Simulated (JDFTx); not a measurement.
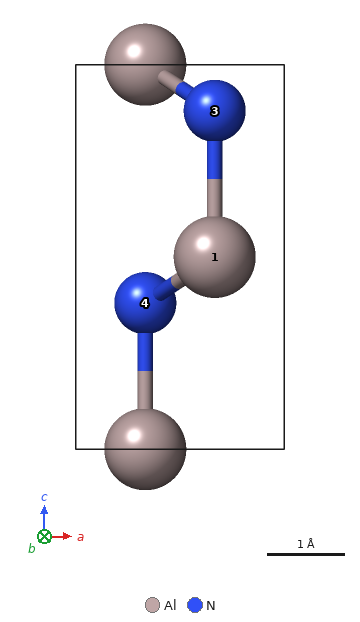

*The input geometry (ball-and-stick view of the cell of the calculation, along the b axis; atoms are numbered from 1 in the order of the input). An atom can appear more than once, as a periodic image.*

## Run report: AlN, single-point calculation at one volume of an equation of state

- system: AlN (P6₃mc, 4 atoms in the cell)
- method: Kohn-Sham DFT of a periodic cell, PBEsol, PseudoDojo-SR-PBEsol-0.4.1-standard, no spin polarisation (JDFTx 1.7.0 (patched build))

The structure derives from an entry of the Crystallography Open Database. It belongs to a series of runs on one base structure; here: volume scaled by 1.02.

## What the program printed
```
*************** JDFTx 1.7.0 (patched build) ***************

Input parsed successfully to the following command list (including defaults):
[... the input with its defaults ...]

---------- Setting up symmetries ----------

Found 24 point-group symmetries of the bravais lattice
Found 12 space-group symmetries with basis
Applied RMS atom displacement 3.41888e-10 bohrs to make symmetries exact.

---------- Initializing the Grid ----------
R =
[      5.92168     -2.96084            0  ]
[            0      5.12832            0  ]
[            0            0      9.47506  ]
unit cell volume = 287.741
G =
[    1.06105   0.612597         -0  ]
[          0    1.22519          0  ]
[          0         -0   0.663129  ]
Minimum fftbox size, Smin = [  52  52  80  ]
Chosen fftbox size, S = [  54  54  80  ]

---------- Initializing tighter grid for wavefunction operations ----------
R =
[      5.92168     -2.96084            0  ]
[            0      5.12832            0  ]
[            0            0      9.47506  ]
unit cell volume = 287.741
G =
[    1.06105   0.612597         -0  ]
[          0    1.22519          0  ]
[          0         -0   0.663129  ]
Minimum fftbox size, Smin = [  36  36  56  ]
Chosen fftbox size, S = [  36  36  56  ]

---------- Exchange Correlation functional ----------
Initalized PBEsol GGA exchange.
Initalized PBEsol GGA correlation.

---------- Setting up pseudopotentials ----------
Width of ionic core gaussian charges (only for fluid interactions / plotting) set to 0

Reading pseudopotential file 'pseudo/Al.upf':
  'Al' pseudopotential, 'PBESOL' functional
  Generated using ONCVPSP code by D. R. Hamann
  3 valence electrons, 2 orbitals, 6 projectors, 1001 radial grid points, with lMax = 2
    3S    l: 0   occupation:  2.0   eigenvalue: -0.283523
    3P    l: 1   occupation:  1.0   eigenvalue: -0.098840
  Core radius for overlap checks: 1.74 bohrs.

Reading pseudopotential file 'pseudo/N.upf':
  'N' pseudopotential, 'PBESOL' functional
  Generated using ONCVPSP code by D. R. Hamann
  5 valence electrons, 2 orbitals, 4 projectors, 1001 radial grid points, with lMax = 1
    2S    l: 0   occupation:  2.0   eigenvalue: -0.678237
    2P    l: 1   occupation:  3.0   eigenvalue: -0.258576
  Core radius for overlap checks: 1.31 bohrs.

Initialized 2 species with 4 total atoms.

Folded 1 k-points by 10x10x6 to 600 k-points.

---------- Setting up k-points, bands, fillings ----------
Adding inversion symmetry to k-mesh for non-inversion-symmetric unit cell.
Reduced to 56 k-points under symmetry.
Computing the number of bands and number of electrons
Calculating initial fillings.
nElectrons:  16.000000   nBands: 14   nStates: 56

----- Setting up reduced wavefunction bases (one per k-point) -----
average nbasis = 3740.765 , ideal nbasis = 3740.849

---------- Setting up ewald sum ----------
Optimum gaussian width for ewald sums = 2.090423 bohr.
Real space sum over 1089 unit cells with max indices [  5  5  4  ]
Reciprocal space sum over 2873 terms with max indices [  6  6  8  ]

---------- Allocating electronic variables ----------
Initializing wave functions:  linear combination of atomic orbitals
Al pseudo-atom occupations:   s ( 2 )  p ( 1 )
N pseudo-atom occupations:   s ( 2 )  p ( 3 )
	FillingsUpdate:  mu: +0.506730326  nElectrons: 16.000000
LCAOMinimize: Iter:   0  F: -23.8648673483985192  |grad|_K:  9.345e-03  alpha:  1.000e+00
	FillingsUpdate:  mu: +0.392679241  nElectrons: 16.000000
LCAOMinimize: Iter:   1  F: -24.1709312017695837  |grad|_K:  7.234e-04  alpha:  3.783e-01  linmin: -6.948e-01  cgtest:  9.213e-01
LCAOMinimize: Encountered beta<0, resetting CG.
[... 5 lines of inner loops ...]
LCAOMinimize: Iter:   4  F: -24.1726070646190081  |grad|_K:  2.811e-07  alpha:  3.926e-01  linmin:  7.318e-05  cgtest:  1.302e-02
	FillingsUpdate:  mu: +0.384999050  nElectrons: 16.000000
LCAOMinimize: Iter:   5  F: -24.1726070652054617  |grad|_K:  2.843e-08  alpha:  9.179e-01  linmin:  4.408e-03  cgtest: -8.372e-03
LCAOMinimize: Converged (|Delta F|<1.000000e-06 for 2 iters).

-------- Electronic minimization -----------
Will mix electronic density at each iteration.
	FillingsUpdate:  mu: +0.384999050  nElectrons: 16.000000
	FillingsUpdate:  mu: +0.358237989  nElectrons: 16.000000
SCF: Cycle:  0   F: -24.306456748352279   dF: -1.338e-01   |Residual|: 1.211e-01   |deigs|: 5.591e-02
	FillingsUpdate:  mu: +0.300000000  nElectrons: 16.000000
SCF: Cycle:  1   F: -24.316630918269844   dF: -1.017e-02   |Residual|: 3.633e-02   |deigs|: 1.202e-02
	FillingsUpdate:  mu: +0.300000000  nElectrons: 16.000000
SCF: Cycle:  2   F: -24.316866998471347   dF: -2.361e-04   |Residual|: 1.364e-02   |deigs|: 7.338e-04
	FillingsUpdate:  mu: +0.300000000  nElectrons: 16.000000
SCF: Cycle:  3   F: -24.316912506280460   dF: -4.551e-05   |Residual|: 2.524e-03   |deigs|: 1.490e-03
	FillingsUpdate:  mu: +0.300000000  nElectrons: 16.000000
SCF: Cycle:  4   F: -24.316916263864513   dF: -3.758e-06   |Residual|: 1.414e-03   |deigs|: 2.510e-04
	FillingsUpdate:  mu: +0.300000000  nElectrons: 16.000000
SCF: Cycle:  5   F: -24.316918620022431   dF: -2.356e-06   |Residual|: 1.049e-04   |deigs|: 1.710e-04
	FillingsUpdate:  mu: +0.300000000  nElectrons: 16.000000
SCF: Cycle:  6   F: -24.316919010307657   dF: -3.903e-07   |Residual|: 1.154e-04   |deigs|: 6.092e-05
	FillingsUpdate:  mu: +0.300000000  nElectrons: 16.000000
SCF: Cycle:  7   F: -24.316919180403136   dF: -1.701e-07   |Residual|: 2.515e-05   |deigs|: 6.200e-05
	FillingsUpdate:  mu: +0.300000000  nElectrons: 16.000000
SCF: Cycle:  8   F: -24.316919232996408   dF: -5.259e-08   |Residual|: 9.723e-06   |deigs|: 5.576e-05
	FillingsUpdate:  mu: +0.300000000  nElectrons: 16.000000
SCF: Cycle:  9   F: -24.316919258075021   dF: -2.508e-08   |Residual|: 9.833e-06   |deigs|: 1.664e-04
	FillingsUpdate:  mu: +0.300000000  nElectrons: 16.000000
SCF: Cycle: 10   F: -24.316919264764348   dF: -6.689e-09   |Residual|: 4.455e-06   |deigs|: 1.123e-04
	FillingsUpdate:  mu: +0.300000000  nElectrons: 16.000000
SCF: Cycle: 11   F: -24.316919267839705   dF: -3.075e-09   |Residual|: 2.203e-06   |deigs|: 7.978e-05
	FillingsUpdate:  mu: +0.300000000  nElectrons: 16.000000
SCF: Cycle: 12   F: -24.316919268668844   dF: -8.291e-10   |Residual|: 1.211e-06   |deigs|: 7.458e-05
	FillingsUpdate:  mu: +0.300000000  nElectrons: 16.000000
SCF: Cycle: 13   F: -24.316919269080014   dF: -4.112e-10   |Residual|: 3.302e-07   |deigs|: 1.000e-04
SCF: Converged (|Delta E|<1.000000e-09 for 2 iters).

Setting wave functions to eigenvectors of Hamiltonian

# Stress tensor in Cartesian coordinates [Eh/a0^3]:
[  0.000144896            0            0  ]
[            0  0.000144896            0  ]
[            0            0  8.92699e-05  ]

# Ionic positions in lattice coordinates:
ion Al   0.666666666666667   0.333333333333333   0.500000000000000 1
ion Al   0.333333333333333   0.666666666666667   0.000000000000000 1
ion N   0.666666666666667   0.333333333333333   0.880000000000000 1
ion N   0.333333333333333   0.666666666666667   0.380000000000000 1

# Forces in Cartesian coordinates:
force Al   0.000000000000000   0.000000000000000  -0.002284891274706 1
force Al  -0.000000000000000  -0.000000000000000  -0.002284891274706 1
force N   0.000000000000000   0.000000000000000   0.002283556957577 1
force N  -0.000000000000000  -0.000000000000000   0.002283556957577 1

# Energy components:
   Eewald =      -21.6001724730696729
       EH =        5.6496169020257820
     Eloc =      -16.1136839301296142
      Enl =       -1.3001268153315877
      Exc =       -8.3855724923353065
 Exc_core =        1.2125904441888991
       KE =       16.2204290955714860
-------------------------------------
     Etot =      -24.3169192690800138
       TS =        0.0000000000000010
-------------------------------------
        F =      -24.3169192690800138

IonicMinimize: Iter:   0  F: -24.316919269080014  |grad|_K:  1.319e-03
IonicMinimize: None of the convergence criteria satisfied after 0 iterations.

#--- Lowdin population analysis ---
# oxidation-state Al +1.053 +1.053
# oxidation-state N -0.991 -0.991

Dumping 'run.eigStats' ...
	eMin: -0.301661 at state 0 ( [ +0.000000 +0.000000 +0.000000 ] spin 0 )
	HOMO: +0.250017 at state 0 ( [ +0.000000 +0.000000 +0.000000 ] spin 0 )
	mu  : +0.300000
	LUMO: +0.395721 at state 0 ( [ +0.000000 +0.000000 +0.000000 ] spin 0 )
	eMax: +0.722636 at state 0 ( [ +0.000000 +0.000000 +0.000000 ] spin 0 )
	HOMO-LUMO gap: +0.145703
	Optical gap  : +0.145703 at state 0 ( [ +0.000000 +0.000000 +0.000000 ] spin 0 )
Done!
```

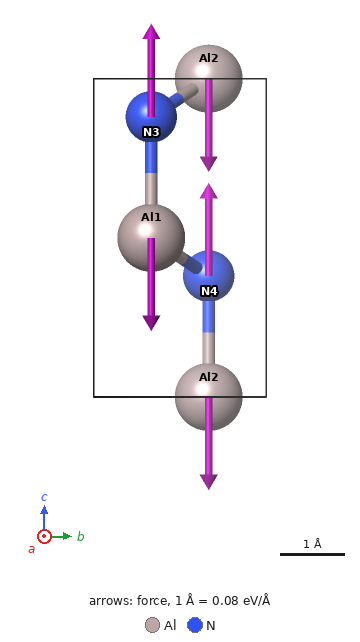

*Forces on the atoms as pink arrows (ball-and-stick view of the cell of the calculation, along the a axis; atoms are numbered from 1 in the order of the input).*

The largest act on Al1, Al2 (0.12 eV/Å); N3, N4 (0.12 eV/Å). The geometry is not a stationary point of this energy.

This output came from the following input.

## Input
```
lattice \
    5.9216769550    -2.9608384774     0.0000000000 \
    0.0000000000     5.1283226760     0.0000000000 \
    0.0000000000     0.0000000000     9.4750635760
coords-type Lattice
ion Al     0.6666666667     0.3333333333     0.5000000000 1
ion Al     0.3333333333     0.6666666667     0.0000000000 1
ion N      0.6666666667     0.3333333333     0.8800000000 1
ion N      0.3333333333     0.6666666667     0.3800000000 1

ion-species pseudo/Al.upf
ion-species pseudo/N.upf
elec-cutoff 42 336
elec-ex-corr gga-PBEsol
kpoint-folding 10 10 6
elec-smearing Fermi 0.0018374661
elec-n-bands 14
electronic-SCF nIterations 100 energyDiffThreshold 1e-09
electronic-minimize nIterations 30 energyDiffThreshold 1e-7
forces-output-coords Cartesian

dump-name run.$VAR
dump End Ecomponents EigStats BandEigs Kpoints Forces Stress
```

Launch command:
```bash
jdftx -c 1 -i AlN.in -o AlN.out
```

## Results in brief

| quantity | value |
| --- | --- |
| outcome | converged |
| space group (tolerance 0.01 Å) | P6₃mc (186) |
| electrons treated | 16 |
| free energy | −661.6971 eV |
| gap on the k-point mesh | 3.96 eV |
| pressure | −3.72 GPa |
| largest force (length of the vector) | 0.117 eV/Å |
| hardware | 1 thread of Arm Neoverse N1, 24 GiB of memory available, shared host |
| wall time | 4.1 min |
| peak memory | 0.27 GiB |
